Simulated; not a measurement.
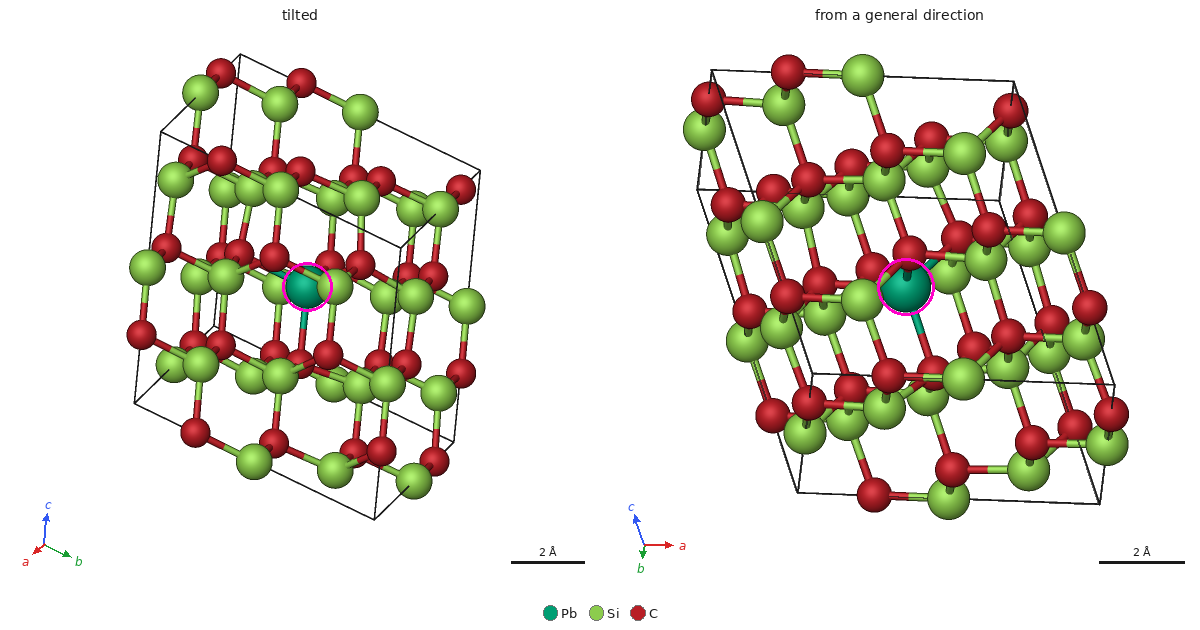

Drawn in the ball-and-stick manner and seen slightly off an axis and from a general direction. The wireframe shows the supercell. The host is SiC, in a cell of 32 sites, and the cell is neutral. A ring marks the defect's site.

What kind of defect was put in?

Lead on a silicon site (a substitutional impurity). It is bonded to four C in a tetrahedral arrangement at about 2.1 Å.

The atoms were relaxed in the host's cell with the program, DFT PBEsol, scalar-relativistic, plane waves, PAW.

Timing: the PBEsol relaxation behind this (32 atoms in its input) took 10 s of wall time on 8 threads of Arm Neoverse V1, with a peak memory of 0.71 GiB. The machine was shared, so the time is rough. The program was a development build.
